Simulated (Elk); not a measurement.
Single-point calculation of BaZrO3

- system: BaZrO3 (5 atoms in the cell)
- method: DFT, LDA (Perdew-Wang), all-electron APW+lo, Dirac cores, scalar-relativistic bands; ground state, no spin polarisation (Elk 11.2.3 (patched build))

The structure derives from an entry of the Crystallography Open Database.

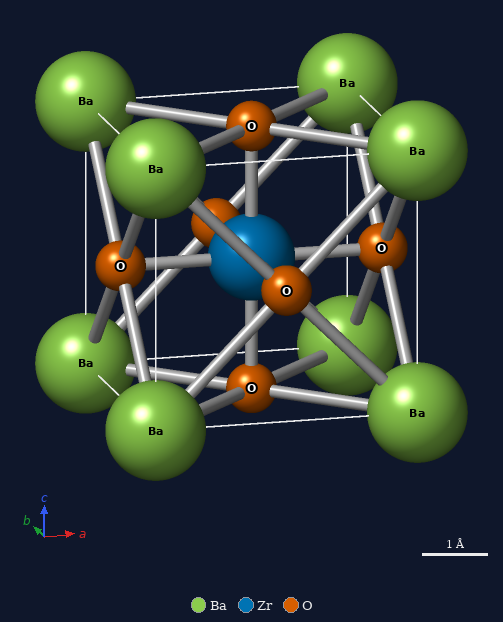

The structure as given in the input (ball-and-stick view of the cell of the calculation, seen slightly off an axis).

**Results in brief**

```csv
quantity,value
outcome,converged
space group (tolerance 0.01 Å),Pm-3m (221)
total energy,−11953.263324 hartree
Fermi energy,0.300186 hartree
gap on the k-point mesh,3.11 eV
hardware,"2 threads of Arm Neoverse V2, 24 GiB of memory available, shared host"
wall time,21 s (CPU time 39 s)
peak memory,0.15 GiB
```

The program warns: core states of species 1 leak from the muffin-tin.

**The input (elk.in)**
```
tasks
  0

xctype
  3

rgkmax
  7.5

gmaxvr
  14.0

lmaxapw
  9

lmaxo
  7

lmaxi
  2

nrmtscf
  1.5

lradstp
  4

nempty
  5

epspot
  1e-06

epsengy
  0.0001

maxscl
  150

swidth
  0.001

sppath
  './'

avec
  7.92048469519 0.00000000000 0.00000000000
  0.00000000000 7.92048469519 0.00000000000
  0.00000000000 0.00000000000 7.92048469519

atoms
  3
  'Ba.in'
  1
  0.000000000000 0.000000000000 0.000000000000   0.000 0.000 0.000
  'Zr.in'
  1
  0.500000000000 0.500000000000 0.500000000000   0.000 0.000 0.000
  'O.in'
  3
  0.000000000000 0.500000000000 0.500000000000   0.000 0.000 0.000
  0.500000000000 0.000000000000 0.500000000000   0.000 0.000 0.000
  0.500000000000 0.500000000000 0.000000000000   0.000 0.000 0.000

ngridk
  4 4 4
```

Launched with:
```bash
OMP_NUM_THREADS=2 elk
```

**Standard output**
```
┌─────────────────────────────────┐
│ Elk code version 11.2.3 started │
└─────────────────────────────────┘

┌──────────────────┐
│ Current task : 0 │
└──────────────────┘

Warning(gndstate): core states of species 1 leak from the muffin-tin :   0.1692098626E-03

┌──────────────────┐
│ Elk code stopped │
└──────────────────┘
```

**INFO.OUT (set-up, first and last loops)**
```
┌─────────────────────────┐
│ Elk code version 11.2.3 │
└─────────────────────────┘

All units are atomic (Hartree, Bohr, etc.)

┌─────────────────────────────────────────────────┐
│ Ground-state run starting from atomic densities │
└─────────────────────────────────────────────────┘

Lattice vectors :
   7.920484695       0.000000000       0.000000000
   0.000000000       7.920484695       0.000000000
   0.000000000       0.000000000       7.920484695

Reciprocal lattice vectors :
  0.7932829301       0.000000000       0.000000000
   0.000000000      0.7932829301       0.000000000
   0.000000000       0.000000000      0.7932829301

Unit cell volume      :    496.8843031
Brillouin zone volume :   0.4992112085

Muffin-tin inner radius fraction :   0.1000000000E-01

Nuclei treated as point charges

Species : 1 (Ba)
 parameters loaded from : Ba.in
 name : barium
 nuclear charge    :   -56.00000000
 electronic charge :    56.00000000
 atomic mass :    250331.8071
 muffin-tin radius :    2.310000000
 number of radial points in muffin-tin :   1049
 inner part over the whole radius :   0.9796035683E-02
 number on inner part of muffin-tin    :    753
 approximate nuclear radius :   0.9171481901E-04
 number of mesh points to nuclear radius :    401
 atomic positions (lattice), magnetic fields (Cartesian) :
  1 :   0.00000000  0.00000000  0.00000000    0.00000000  0.00000000  0.00000000

Species : 2 (Zr)
 parameters loaded from : Zr.in
 name : zirconium
 nuclear charge    :   -40.00000000
 electronic charge :    40.00000000
 atomic mass :    166291.1793
 muffin-tin radius :    2.140000000
 number of radial points in muffin-tin :    897
 inner part over the whole radius :   0.9957298145E-02
 number on inner part of muffin-tin    :    641
 approximate nuclear radius :   0.8202877663E-04
 number of mesh points to nuclear radius :    332
 atomic positions (lattice), magnetic fields (Cartesian) :
  1 :   0.50000000  0.50000000  0.50000000    0.00000000  0.00000000  0.00000000

Species : 3 (O)
 parameters loaded from : O.in
 name : oxygen
 nuclear charge    :   -8.000000000
 electronic charge :    8.000000000
 atomic mass :    29165.12205
 muffin-tin radius :    1.480000000
 number of radial points in muffin-tin :    449
 inner part over the whole radius :   0.9326717032E-02
 number on inner part of muffin-tin    :    309
 approximate nuclear radius :   0.5115538663E-04
 number of mesh points to nuclear radius :    141
 atomic positions (lattice), magnetic fields (Cartesian) :
  1 :   0.00000000  0.50000000  0.50000000    0.00000000  0.00000000  0.00000000
  2 :   0.50000000  0.00000000  0.50000000    0.00000000  0.00000000  0.00000000
  3 :   0.50000000  0.50000000  0.00000000    0.00000000  0.00000000  0.00000000

Total number of atoms per unit cell :    5
Total muffin-tin volume :    133.4218106
 ratio of muffin-tin to unit cell volume :   0.2685168554

Spin treatment :
 spin-unpolarised

Number of Bravais lattice symmetries :   48
Number of crystal symmetries         :   48
Crystal has inversion symmetry
Real symmetric eigensolver will be used

k-point grid :      4     4     4
k-point offset :    0.000000000       0.000000000       0.000000000
k-point set is reduced with full crystal symmetry group
Total number of k-points :       10

Muffin-tin radius times maximum |G+k| :    7.500000000
 using average radius
Maximum |G+k| for APW functions       :    4.218222722
Maximum (1/2)|G+k|²                   :    8.896701467
Maximum |G| for potential and density :    14.00000000
Constant for pseudocharge density :    8
 order of it for each species :   15  15  15
 order of it for pair densities of each species (exact exchange by exxq0 0: 16) :   15  15   7
Radial integration step length :    4

G-vector grid sizes :     36    36    36
Number of G-vectors :    22983

Maximum angular momentum used for
 APW functions            :    9
 outer part of muffin-tin :    7
 inner part of muffin-tin :    2

Total nuclear charge    :   -120.0000000
Total core charge       :    70.00000000
Total valence charge    :    50.00000000
Total excess charge     :    0.000000000
Total electronic charge :    120.0000000

Effective Wigner radius, rₛ :   0.9961585664

Number of empty states         :     25
Total number of valence states :     51
Total number of core states    :     70

Third-order local-orbitals added for an l without core states : T
Total number of local-orbitals :     69

Exchange-correlation functional :      3     0     0
 Perdew-Wang/Ceperley-Alder, Phys. Rev. B 45, 13244 (1992)
 gradient requirement :    0
 local density approximation (LDA)

Smearing type :    3
 Fermi-Dirac
Smearing width :   0.1000000000E-02
Effective electronic temperature (K) :    315.7750248

Mixing type :    3
 Broyden mixing, J. Phys. A: Math. Gen. 17, L317 (1984)

Kohn-Sham potential initialised from atomic data

┌──────────────────────────────┐
│ Self-consistent loop started │
└──────────────────────────────┘

┌─────────────────┐
│ Loop number : 1 │
└─────────────────┘

Energies :
 Fermi                       :     0.59530596249598E-01
 sum of occupied eigenvalues :     -7247.6703825789
 electron kinetic            :      12616.469205519
 core electron kinetic       :      12229.698981977
 Coulomb                     :     -24243.506561278
 Coulomb potential           :     -19423.603717405
 nuclear-nuclear             :     -1234.0514601586
 electron-nuclear            :     -26612.981541261
 Hartree                     :      3603.5264401411
 Madelung                    :     -14531.704702576
 xc potential                :     -440.53587069264
 exchange                    :     -316.66918667362
 correlation                 :     -10.837296378853
 electron entropic           :    -0.22982186682506E-11
 total energy                :     -11954.543838812

Charges :
 core                        :    70.00000000
 valence                     :    50.00000000
 interstitial                :    9.468441266
 muffin-tins (core leakage)
  species : 1 (Ba)
   atom 1                    :    52.28581355     (  0.1735281220E-03)
  species : 2 (Zr)
   atom 1                    :    36.28129876     (  0.7822377540E-04)
  species : 3 (O)
   atom 1                    :    7.321482142     ( -0.3980856840E-06)
   atom 2                    :    7.321482142     ( -0.3980856840E-06)
   atom 3                    :    7.321482142     ( -0.3980856840E-06)
 total in muffin-tins        :    110.5315587
 total calculated charge     :    119.9986546
 total charge                :    120.0000000
 error                       :   0.1345423872E-02

[... loops left out ...]

┌──────────────────┐
│ Loop number : 17 │
└──────────────────┘

Energies :
 Fermi                       :     0.30018570896998
 sum of occupied eigenvalues :     -7234.0427232800
 electron kinetic            :      12616.824602384
 core electron kinetic       :      12230.409872400
 Coulomb                     :     -24243.280916362
 Coulomb potential           :     -19417.681115414
 nuclear-nuclear             :     -1234.0514601586
 electron-nuclear            :     -26618.560129485
 Hartree                     :      3609.3306732812
 Madelung                    :     -14534.440358656
 xc potential                :     -433.18621025034
 exchange                    :     -316.00071031456
 correlation                 :     -10.806299635624
 electron entropic           :    -0.22822988377209E-11
 total energy                :     -11953.263323929

Charges :
 core                        :    70.00000000
 valence                     :    50.00000000
 interstitial                :    10.48852035
 muffin-tins (core leakage)
  species : 1 (Ba)
   atom 1                    :    52.47452929     (  0.1692098626E-03)
  species : 2 (Zr)
   atom 1                    :    36.74852012     (  0.7441607690E-04)
  species : 3 (O)
   atom 1                    :    6.762810080     ( -0.3913813105E-06)
   atom 2                    :    6.762810080     ( -0.3913813105E-06)
   atom 3                    :    6.762810080     ( -0.3913813105E-06)
 total in muffin-tins        :    109.5114796
 total calculated charge     :    119.9987742
 total charge                :    120.0000000
 error                       :   0.1225815414E-02

┌──────────────────────────────┐
│ Self-consistent loop stopped │
└──────────────────────────────┘

Warning : core states of species 1 leak from the muffin-tin :   0.1692098626E-03

Wrote STATE.OUT
```

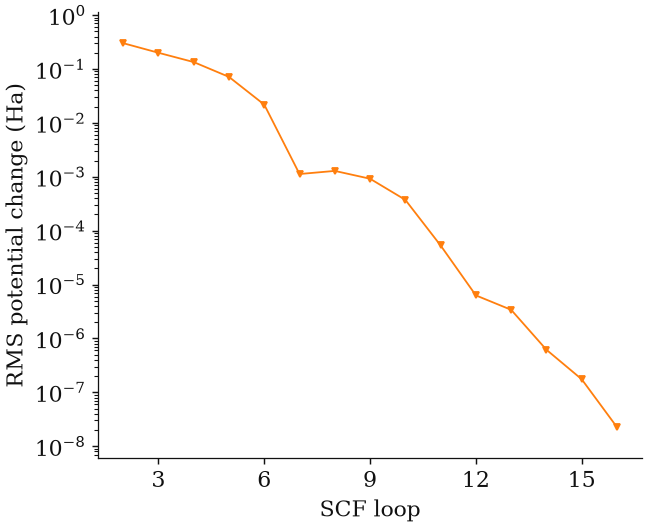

Convergence of the self-consistent field: RMS potential change against the SCF loop. The residual falls almost steadily, with no more than small rises.
